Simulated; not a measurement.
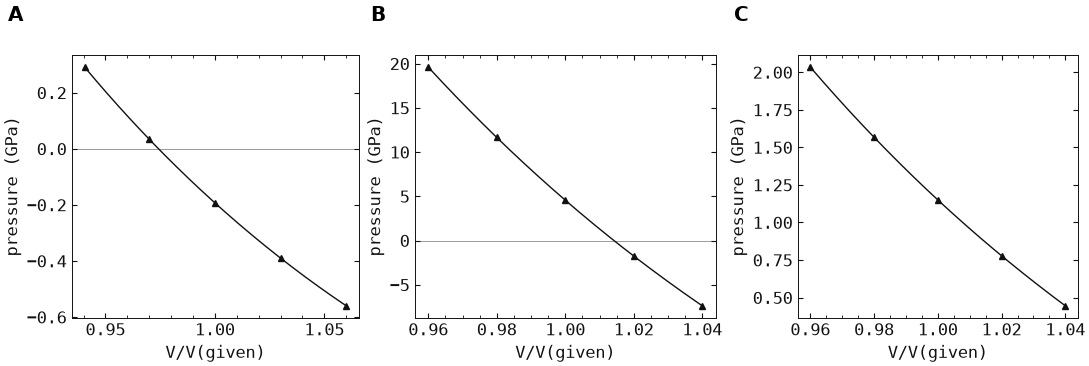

Each panel shows the pressure against V/V(given) for one of these solids: Na, Im-3m (No. 229), 38.0 Å³/atom; RbCl, Fm-3m (No. 225), 35.1 Å³/atom; Ru, P6_3/mmc (No. 194), 13.6 Å³/atom.

How it was computed, with an electronic-structure code: periodic Kohn-Sham DFT of a crystal at fixed atoms, scaled to the stated factor times the given cell; pressure positive in compression, energy less spherical unpolarised free atoms. Level: PBE.

Question: Which panel belongs to which solid?

Answer: A is Na (pressure from −0.560 GPa to 0.291 GPa); B is Ru (pressure from −7.4 GPa to 19.6 GPa); C is RbCl (pressure from 0.445 GPa to 2.034 GPa).

For RbCl, limits of the calculation: the volumes run don't bracket the minimum of the energy, so any equilibrium value is extrapolated.

For Ru, limits of the calculation: field gradient without spin-orbit coupling on heavy atoms; no gap: field gradients move with the k mesh; the atomic fractions, and in a volume scan the shape, are frozen while scaling, which makes layered, chain and framework solids too stiff.

Cost: 15 timed runs behind this needed 1.6 to 20 s of wall time each (median 2.1 s), on one thread of Arm Neoverse V1 or Arm Neoverse V2 (where recorded). Some hosts were shared with other jobs. The program was a development build.
